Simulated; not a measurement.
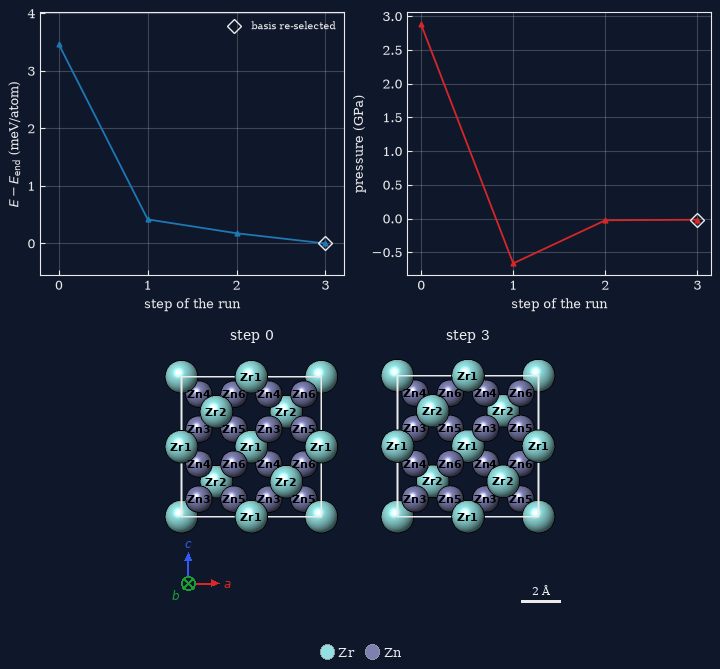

First and last geometry of a relaxation of solid ZrZn2 (a generated structure, set up in Fd-3m), with the history of the run. The picture is a spheres-only view of the conventional cell (4 times the calculation's cell), seen along the b axis. Lengths and directions refer to the drawn axes.

Case: Hf → Zr on all its sites, cell and atoms relaxed.

Level of theory: DFT r2SCAN, scalar-relativistic, plane waves, PAW. Set-up: plane-wave cutoff 500 eV; k-point mesh 8 × 8 × 8; occupations gaussian; smearing width 0.1 eV; no spin polarisation; cell and atoms relaxed; force threshold 0.01 eV/Å; at most 60 steps.

> What do the curves and the structures tell?

It converged. The energy falls by 3.5 meV per atom in 2 accepted moves (3 points after the start). All forces vanish by symmetry, so only the cell relaxes. Pressure: 2.88 GPa at the start and −0.02 GPa at the end. The SCF was repeated once at an unchanged geometry on a basis and grid sized afresh for the cell, which shifted the energy by 0.2 meV per atom at most. No atom moves by more than 0.005 Å relative to the cell. Cell: a = b = c 7.283 → 7.342 Å (+0.8 %). Volume +2.5 %. Near-neighbour distances that change, for instance: Zr1–Zr2 3.154 → 3.179 Å, Zr1–Zn3 3.019 → 3.044 Å, Zn3–Zn4 2.575 → 2.596 Å. The space group stays Fd-3m (No. 227). Cost: 77 s on 1 thread of Arm Neoverse V1, with other jobs on the host, peak memory 0.72 GiB.
